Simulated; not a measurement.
Input of the run:

```
crystal:
  lattice:
    - [2.506429503, 0.0, 0.0]
    - [-1.2532147515, 2.1706316224, 0.0]
    - [0.0, 0.0, 6.6144684677]
  atoms:
    - { symbol: B, position: [0.3333333333, 0.6666666667, 0.25] }
    - { symbol: B, position: [0.6666666667, 0.3333333333, 0.75] }
    - { symbol: "N", position: [0.3333333333, 0.6666666667, 0.75] }
    - { symbol: "N", position: [0.6666666667, 0.3333333333, 0.25] }
basis:
  ecutwfc: 420
kpoints:
  mp_grid: { grid: [12, 12, 4] }
hamiltonian:
  xc: pbe
  dispersion: d3bj
scf:
  occupations: { method: gaussian, width: 0.02 }
output:
  eigenvalues: true
  states_by_energy: {}
checkpoint:
  read: start.run
  write: ck
  compress: false
  write_wavefunctions: false
  write_every: 100000
```

Run as:
```bash
dft run input.yaml --threads 1 --pin off --max-ram 3072MiB --backend cpu --events-out ev --progress --plain --runs-dir out
```

What does rigid-band transport give for the Seebeck coefficient?

At 300 K and 10¹⁹ cm⁻³ the Seebeck coefficient is 540 μV/K for holes and −417 μV/K for electrons; the larger size for holes shows the larger density-of-states mass of the valence band. At 300 K it goes from 739 to 146 μV/K for holes and from −615 to −74 μV/K for electrons between 10¹⁸ cm⁻³ and 10²¹ cm⁻³, so its size falls as carriers are added. At 10¹⁹ cm⁻³ the hole value goes from 540 to 633 μV/K on heating to 900 K. The largest power factor over τ is for n type at 10²¹ cm⁻³ and 900 K, about 13 × 10¹¹ W m⁻¹ K⁻² s⁻¹.

The bands are interpolated from a finite k mesh, so the values are approximate.

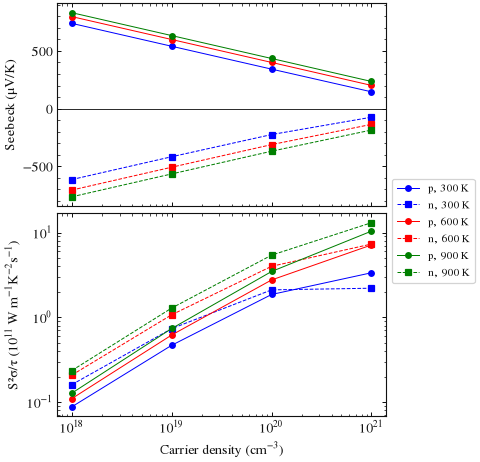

Seebeck coefficient and power factor over the relaxation time against doping (rigid bands, constant relaxation time, mean of three directions).

Cost: the calculation behind this (4 atoms in its input, 2 SCF iterations) took 3.1 min on one thread of Intel Xeon Platinum 8488C (Sapphire Rapids), with a peak memory of 0.79 GiB. The host was shared, so the time is rough. The program was a development build.
